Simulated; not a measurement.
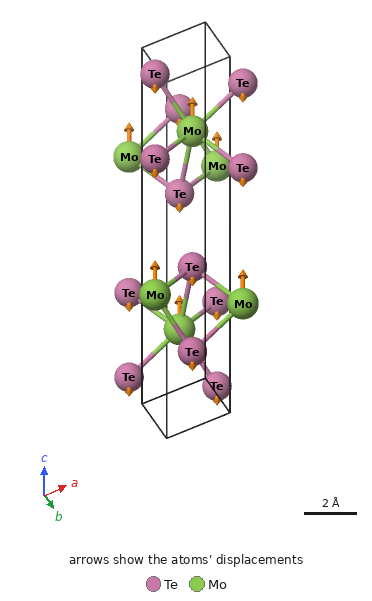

Lattice vibrations of solid Te2Mo, space group P6₃/mmc (No. 194), at the zone centre. The optical levels lie at 12 (×2), 13, 114 (×2), 114 (×2), 168 (×2), 229 (×4), 281, 283 cm⁻¹. One mode is drawn. The orange arrows give the relative displacements of the atoms. The picture is a ball-and-stick view of the cell of the calculation, seen from a free direction.

These are results of an electronic-structure code, DFT PBE, scalar-relativistic, plane waves, PAW, not measurements. Set-up: plane-wave cutoff 420 eV; k-point mesh 12 × 12 × 2; occupations gaussian; smearing width 0.05 eV; no spin polarisation.

Frequencies are those without the non-analytic (LO–TO) term.

Which of these frequencies is the drawn mode's?

Answer. The level at 281 cm⁻¹. This is the A₂u mode, optical level 7 of 8, counted from below, infrared-active by symmetry. The Mo sublattice moves against the Te sublattice, along c; the kinetic energy is shared as Mo 73 %, Te 27 %.

Limits of the set-up: without a dispersion correction the spacing of layers or molecules that only dispersion holds together is unreliable.

Cost: the PBE phonon run behind this took 70 s of wall time on 2 threads of Intel Xeon 6975P-C (Granite Rapids), with a peak memory of 1.2 GiB. The command was `dft run input.yaml --threads 2 --pin off --max-ram 5120MiB --backend cpu --events-out ev --progress --plain --runs-dir out`. The host was shared, so the time is rough. The program was a development build.
